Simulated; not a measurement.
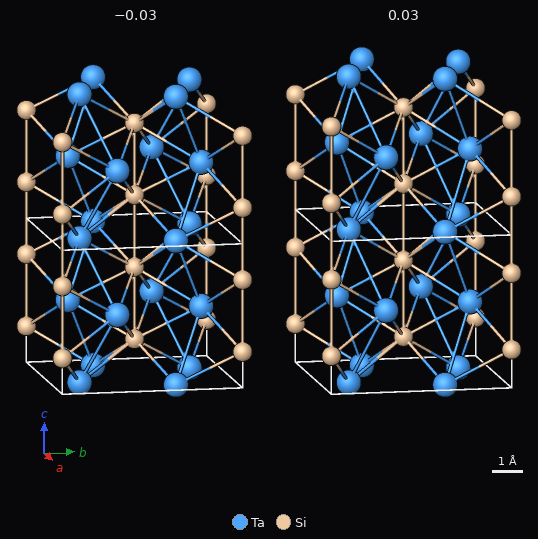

A crystal of Ta₂Si (set up in I4/mcm), under strain along c alone (the other axes held, atoms relaxed), with energies (extrapolated to zero smearing) counted from the relaxed crystal, which is the row at zero. The picture shows the first and the last member. The picture is a ball-and-stick view of the cell of the calculation, repeated 1 × 1 × 2 with one cell outlined, seen slightly off an axis.

Computed with an electronic-structure code: DFT PBEsol, scalar-relativistic, plane waves, PAW. (plane-wave cutoff 420 eV; k-point mesh 6 × 6 × 8; occupations gaussian; smearing width 0.1 eV; no spin polarisation; atoms relaxed in a fixed cell; force threshold 0.008 eV/Å)

| strain | energy (meV/atom) | a (Å) | c (Å) |
| --- | --- | --- | --- |
| −0.03 | 16.89 | 6.137 | 4.889 |
| −0.02 | 7.10 | 6.137 | 4.939 |
| −0.01 | ? | ? | ? |
| 0.0 | 0.00 | 6.137 | 5.040 |
| 0.01 | 1.55 | 6.137 | 5.090 |
| 0.02 | 6.02 | 6.137 | 5.141 |
| 0.03 | 13.36 | 6.137 | 5.191 |

> One row is withheld. What does the calculation give there?

A parabola through three neighbouring rows (−0.03, −0.02, 0.0) gives, with Lagrange weights, (−0.3333)(16.89) + (1.0000)(7.10) + (0.3333)(0.00) = 1.47 meV/atom. The calculation gives 1.64 meV/atom (a = 6.137 Å, c = 4.989 Å). The estimate is 0.17 meV/atom too low. From the first member to the last: Si–Si 2.444 → 2.595 Å, Ta–Ta 3.155 → 3.281 Å, Ta–Ta 2.878 → 2.998 Å.

The whole series:

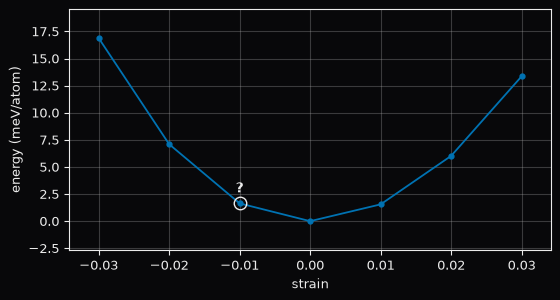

Whether another phase lies lower wasn't checked.

Wall-clock times with 12 atoms in the input, where recorded: PBEsol single point, 60 s on one thread of Intel Xeon Platinum 8259CL (Skylake/Cascade Lake); PBEsol relaxation (6 runs), 2.5 to 3.1 min each on one thread of Arm Neoverse V1. Launch command: `dft run input.yaml --threads 1 --pin off --max-ram 2560MiB --backend cpu --events-out ev --progress --plain --runs-dir out`. The times give a sense of scale, and aren't a controlled comparison. The hosts were shared with other jobs. The program was a development build.
